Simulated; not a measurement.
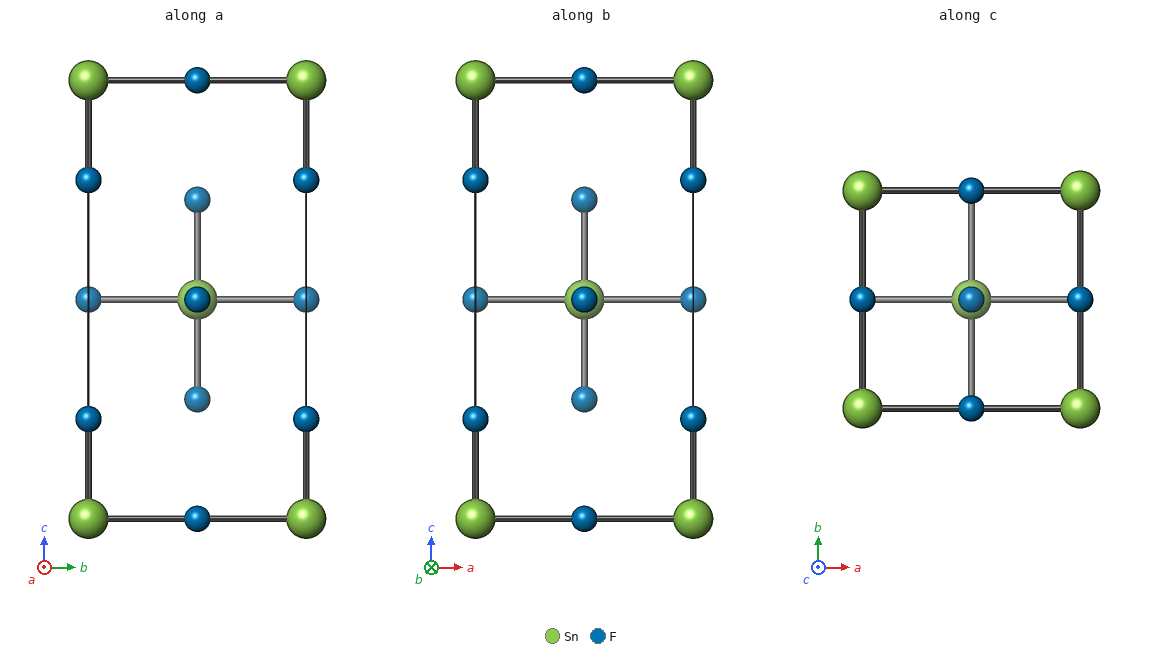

Structure drawing (ball-and-stick), viewed along the a axis, along the b axis and along the c axis. One conventional unit cell is framed, with atoms on its boundary repeated.

Cell dimensions are a = 4.149 Å, b = 4.149 Å, c = 8.355 Å, α = 90.00°, β = 90.00°, γ = 90.00°.

The composition is SnF₄.

Q: Give the crystal system and centring.

A: Body-centred tetragonal.

Q: Space group?

A: I4/mmm (No. 139), with Sn on 2a, F on 4e and F on 4c.

Q: What are the neighbours of Sn?

A: Each Sn has six F in a distorted octahedral arrangement at about 1.9 to 2.1 Å.

Q: What kind of network do the bonds form?

A: The contacts within bonding distance build SnF4 layers parallel to (001).

The initial geometry was a structure based on an entry of the Crystallography Open Database. It was relaxed at fixed volume with the program, DFT PBE+D3(BJ), scalar-relativistic, plane waves, PAW.

Cost: the PBE+D3(BJ) fixed-volume relaxation behind this (5 atoms in its input) took 39 s of wall time on one thread of Arm Neoverse V2. The host was shared, and the program was a development build.
